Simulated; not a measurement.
**WS2: single-point calculation (part 2 of 2)**

Continued. System: WS2 (R3m, 48 atoms in the cell). Method: DFT PBE, scalar-relativistic, plane waves, PAW, no spin polarisation; cutoff 420 eV, 2×1×1 k-mesh, Gaussian smearing of 0.05 eV. The structure derives from an entry of the Crystallography Open Database.

Output, continued
```
  k-point 0: bands = ["-62.8193", "-62.8193", "-62.8098", "-62.8098", "-62.8098", "-62.8098", "-62.8004", "-62.8004", "-62.8004", "-62.8004", "-62.8004", "-62.8004", "-62.8004", "-62.8004", "-62.8004", "-62.8004", "-27.3205", "-27.3205", "-27.3031", "-27.3031", "-27.3031", "-27.3031", "-27.2303", "-27.2303", "-27.2303", "-27.2303", "-27.1420", "-27.1420", "-27.1419", "-27.1419", "-27.1211", "-27.1210", "-27.1123", "-27.1123", "-27.1123", "-27.1123", "-27.0871", "-27.0871", "-27.0871", "-27.0871",
      "-27.0530", "-27.0530", "-27.0530", "-27.0530", "-27.0530", "-27.0530", "-27.0530", "-27.0530", "-27.0529", "-27.0529", "-27.0370", "-27.0370", "-27.0369", "-27.0369", "-27.0196", "-27.0196", "-26.9770", "-26.9770", "-26.9770", "-26.9770", "-26.9578", "-26.9578", "-26.9339", "-26.9339", "-3.9182", "-3.6961", "-2.9531", "-2.9531", "-2.7522", "-2.7522", "-2.3478", "-1.9369", "-1.9369", "-1.9219", "-1.6911", "-1.6911", "-1.6575", "-1.6349", "-1.6349", "-1.6221",
      "-1.6221", "-1.6215", "-1.6215", "-1.6115", "-1.6115", "-1.5702", "-1.4077", "-1.3680", "-1.3680", "-1.3483", "-1.3483", "-1.3472", "-1.3472", "-1.3031", "-1.2777", "-1.2777", "4.0954", "4.4033", "4.4698", "4.4698", "4.4714", "4.4714", "4.5426", "5.0823", "5.0823", "5.1244", "5.2054", "5.2054", "5.3090", "5.3090", "5.7026", "5.7080", "5.7080", "5.7158", "5.7158", "5.7933", "5.7933", "5.7944", "5.7944", "5.8334",
      "5.8334", "5.8782", "6.4496", "6.5214", "6.5214", "6.5804", "6.5804", "6.5843", "6.5843", "6.6081", "6.6081", "6.7375", "6.7375", "6.7466", "6.8156", "6.8156", "6.8841", "6.8841", "7.3576", "7.3576", "7.3837", "7.3837", "7.5887", "7.6279", "7.6279", "7.6327", "7.6327", "7.6680", "7.6680", "7.6697", "7.6967", "7.6967", "7.7626", "7.7626", "7.9161", "8.1892", "8.1912", "8.2048", "8.2069", "8.3576",
      "8.3576", "8.3821", "8.3821", "8.5837", "8.8813", "8.8813", "8.8824", "8.8824", "9.0723", "9.0723", "9.1000", "9.1000", "9.1027", "9.1027", "9.1273", "9.1273", "9.1356", "9.1356", "9.1840", "9.4563", "9.4645", "9.4888", "9.4971", "9.7372", "9.7957", "9.7957", "9.8351", "9.8351", "9.8365", "9.8365", "9.9325", "10.0321", "10.1378", "10.1378", "10.1399", "10.1399", "10.1835", "10.2046", "10.2046", "10.2097",
      "10.2377", "10.2377", "10.4557", "10.4557", "10.4882", "10.4882", "10.5579", "11.7661", "13.0731", "13.0731", "13.2898", "13.2898", "13.6383", "13.6383", "13.7018", "13.7018", "13.7421", "13.7421", "13.9435", "13.9483", "13.9554", "13.9554", "14.0090", "14.0286", "14.0286", "14.0289", "14.0289", "14.0536", "14.0546", "14.0584", "14.1333", "14.1357", "14.2795", "14.2795", "14.2894", "14.2911", "14.3697", "14.3968", "14.3968", "14.4346",
      "14.4346"]
  k-point 1: bands = ["-62.8118", "-62.8118", "-62.8118", "-62.8118", "-62.8051", "-62.8051", "-62.8051", "-62.8051", "-62.8051", "-62.8051", "-62.8051", "-62.8051", "-62.7984", "-62.7984", "-62.7984", "-62.7984", "-27.2574", "-27.2574", "-27.2574", "-27.2574", "-27.2022", "-27.2022", "-27.2022", "-27.2022", "-27.2022", "-27.2022", "-27.2022", "-27.2022", "-27.1314", "-27.1314", "-27.1314", "-27.1314", "-27.0943", "-27.0943", "-27.0942", "-27.0942", "-27.0744", "-27.0744", "-27.0744", "-27.0744",
      "-27.0701", "-27.0701", "-27.0701", "-27.0701", "-27.0701", "-27.0701", "-27.0701", "-27.0701", "-27.0459", "-27.0459", "-27.0459", "-27.0459", "-27.0287", "-27.0287", "-27.0287", "-27.0287", "-27.0286", "-27.0286", "-27.0286", "-27.0286", "-26.9980", "-26.9980", "-26.9980", "-26.9980", "-3.1672", "-3.1672", "-2.9691", "-2.9691", "-2.3802", "-2.3802", "-2.3684", "-2.3684", "-2.2200", "-2.2200", "-2.1985", "-2.1985", "-2.0189", "-2.0189", "-1.7032", "-1.7032",
      "-1.6985", "-1.6985", "-1.6733", "-1.6733", "-1.4771", "-1.4771", "-1.4612", "-1.4612", "-1.3611", "-1.3611", "-1.3478", "-1.3478", "-1.2069", "-1.2069", "-1.1917", "-1.1917", "4.9547", "4.9547", "5.2415", "5.2415", "5.2439", "5.2439", "5.2513", "5.2513", "5.2643", "5.2643", "5.3562", "5.3562", "5.3829", "5.3829", "5.5293", "5.5293", "5.5386", "5.5386", "5.8444", "5.8444", "6.2930", "6.2930", "6.3512", "6.3512",
      "6.3562", "6.3562", "6.4316", "6.4316", "6.6525", "6.6525", "6.6589", "6.6589", "6.7210", "6.7210", "6.7482", "6.7482", "6.7496", "6.7496", "6.7812", "6.7812", "6.7840", "6.7840", "6.8510", "6.8510", "7.1795", "7.1795", "7.2778", "7.2778", "7.3625", "7.3625", "7.3994", "7.3994", "7.4499", "7.4499", "7.6621", "7.6621", "7.7413", "7.7413", "7.7593", "7.7593", "7.7837", "7.7837", "7.8790", "7.8790",
      "8.1519", "8.1519", "8.2170", "8.2170", "8.7140", "8.7140", "8.7407", "8.7407", "8.7751", "8.7751", "8.7861", "8.7861", "8.8028", "8.8028", "8.8065", "8.8065", "8.8190", "8.8190", "8.8321", "8.8321", "9.3063", "9.3063", "9.3268", "9.3268", "9.5933", "9.5933", "9.6788", "9.6788", "9.6836", "9.6836", "10.1373", "10.1373", "10.1480", "10.1480", "10.1491", "10.1491", "10.1593", "10.1593", "10.1743", "10.1743",
      "10.4261", "10.4261", "10.5490", "10.5490", "10.8825", "10.8825", "10.9130", "10.9130", "12.9146", "12.9146", "13.0015", "13.0015", "13.0153", "13.0153", "13.2432", "13.2432", "13.2432", "13.2432", "13.4619", "13.4619", "13.4982", "13.4982", "13.5776", "13.5776", "13.7733", "13.7733", "13.8376", "13.8376", "14.0136", "14.0136", "14.0256", "14.0256", "14.1403", "14.1403", "14.1411", "14.1411", "14.1770", "14.1770", "14.2112", "14.2112",
      "14.3646"]
```

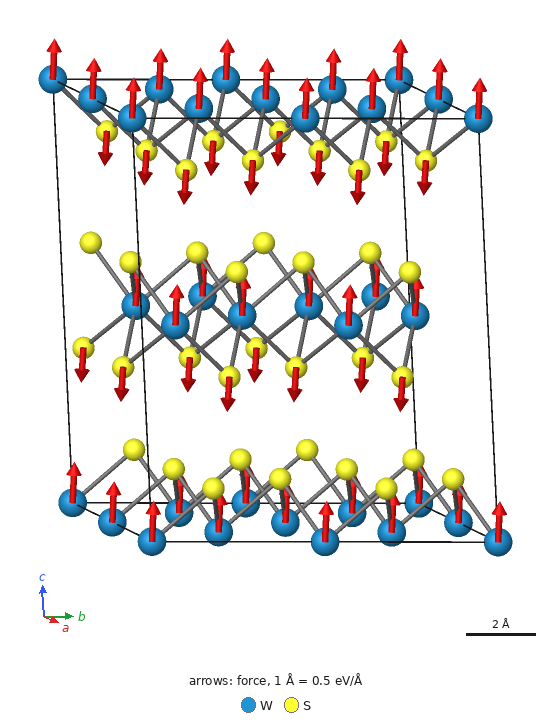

*Forces on the atoms as red arrows (ball-and-stick view of the cell of the calculation, seen slightly off an axis).*

The largest act on all 16 W atoms (0.61 eV/Å); S17, S18, S19, S20, S21, S22 and 10 more (0.52 eV/Å). Atoms are counted from 1 in the order of the input and aren't labelled in the picture. The geometry is not a stationary point of this energy.

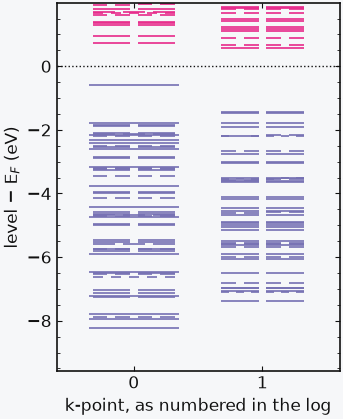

*Kohn–Sham levels near the Fermi level (dotted) at the few k-points that the log prints; levels within 0.02 eV of each other stand side by side.*

Among these points the highest filled and lowest empty levels are 1.15 eV apart, which is the gap on the mesh.

The run was set up as follows.

Input file
```yaml
crystal:
  lattice:
    - [-3.158, -5.469816, -1.0e-06]
    - [9.474, -5.469816, 0.0]
    - [0.0, 1.823272, 12.326667]
  atoms:
    - { symbol: W, position: [0.0, 0.0, 0.0] }
    - { symbol: W, position: [0.5, 0.0, 0.0] }
    - { symbol: W, position: [0.25, 0.25, 0.0] }
    - { symbol: W, position: [0.375, 0.125, 0.5] }
    - { symbol: W, position: [0.75, 0.25, 0.0] }
    - { symbol: W, position: [0.875, 0.125, 0.5] }
    - { symbol: W, position: [0.5, 0.5, 0.0] }
    - { symbol: W, position: [0.625, 0.375, 0.5] }
    - { symbol: W, position: [0.0, 0.5, 0.0] }
    - { symbol: W, position: [0.125, 0.375, 0.5] }
    - { symbol: W, position: [0.75, 0.75, 0.0] }
    - { symbol: W, position: [0.875, 0.625, 0.5] }
    - { symbol: W, position: [0.25, 0.75, 0.0] }
    - { symbol: W, position: [0.375, 0.625, 0.5] }
    - { symbol: W, position: [0.125, 0.875, 0.5] }
    - { symbol: W, position: [0.625, 0.875, 0.5] }
    - { symbol: S, position: [0.093637, 0.031212, 0.374548] }
    - { symbol: S, position: [0.593638, 0.031213, 0.374552] }
    - { symbol: S, position: [0.343637, 0.281212, 0.374548] }
    - { symbol: S, position: [0.468637, 0.156212, 0.874548] }
    - { symbol: S, position: [0.843637, 0.281212, 0.374548] }
    - { symbol: S, position: [0.968637, 0.156212, 0.874548] }
    - { symbol: S, position: [0.593637, 0.531212, 0.374548] }
    - { symbol: S, position: [0.718637, 0.406212, 0.874548] }
    - { symbol: S, position: [0.093637, 0.531212, 0.374548] }
    - { symbol: S, position: [0.218637, 0.406212, 0.874548] }
    - { symbol: S, position: [0.843637, 0.781212, 0.374548] }
    - { symbol: S, position: [0.968637, 0.656212, 0.874548] }
    - { symbol: S, position: [0.343637, 0.781212, 0.374548] }
    - { symbol: S, position: [0.468637, 0.656212, 0.874548] }
    - { symbol: S, position: [0.218637, 0.906212, 0.874548] }
    - { symbol: S, position: [0.718637, 0.906212, 0.874548] }
    - { symbol: S, position: [0.157125, 0.052375, 0.6285] }
    - { symbol: S, position: [0.657125, 0.052375, 0.6285] }
    - { symbol: S, position: [0.407125, 0.302375, 0.6285] }
    - { symbol: S, position: [0.532125, 0.177375, 0.1285] }
    - { symbol: S, position: [0.907125, 0.302375, 0.6285] }
    - { symbol: S, position: [0.032125, 0.177375, 0.1285] }
    - { symbol: S, position: [0.657125, 0.552375, 0.6285] }
    - { symbol: S, position: [0.782125, 0.427375, 0.1285] }
    - { symbol: S, position: [0.157125, 0.552375, 0.6285] }
    - { symbol: S, position: [0.282125, 0.427375, 0.1285] }
    - { symbol: S, position: [0.907125, 0.802375, 0.6285] }
    - { symbol: S, position: [0.032125, 0.677375, 0.1285] }
    - { symbol: S, position: [0.407125, 0.802375, 0.6285] }
    - { symbol: S, position: [0.532125, 0.677375, 0.1285] }
    - { symbol: S, position: [0.282125, 0.927375, 0.1285] }
    - { symbol: S, position: [0.782125, 0.927375, 0.1285] }
basis:
  ecutwfc: 420
  fft_grid_basis: typed
kpoints:
  mp_grid: { grid: [2, 1, 1] }
hamiltonian:
  xc: pbe
  pseudopotentials: { kind: paw }
scf:
  occupations: { method: gaussian, width: 0.05 }
output:
  forces: true
  stress: false
  eigenvalues: true
  bader: false
  write_density: true
  volumetric_format: npy
```

Launch command:
```bash
dft run input.yaml --threads 4 --pin off --max-ram 10240MiB --backend cpu --events-out ev --progress --plain --runs-dir out
```

Results in brief

- outcome: converged
- space group (tolerance 0.01 Å): R3m (160)
- electrons treated: 416
- free energy: −195061.0690 eV
- Fermi energy: 12.340 eV
- gap on the k-point mesh: 1.15 eV
- largest force (length of the vector): 0.612 eV/Å
- hardware: 4 threads of Arm Neoverse N1, 98 GiB of memory available, shared host
- wall time: 12 s (CPU time 46 s)
- peak memory: 2.2 GiB

Remarks

Warnings of the run: the structure was made exactly symmetric. Spin–orbit coupling is left out, which matters for W.
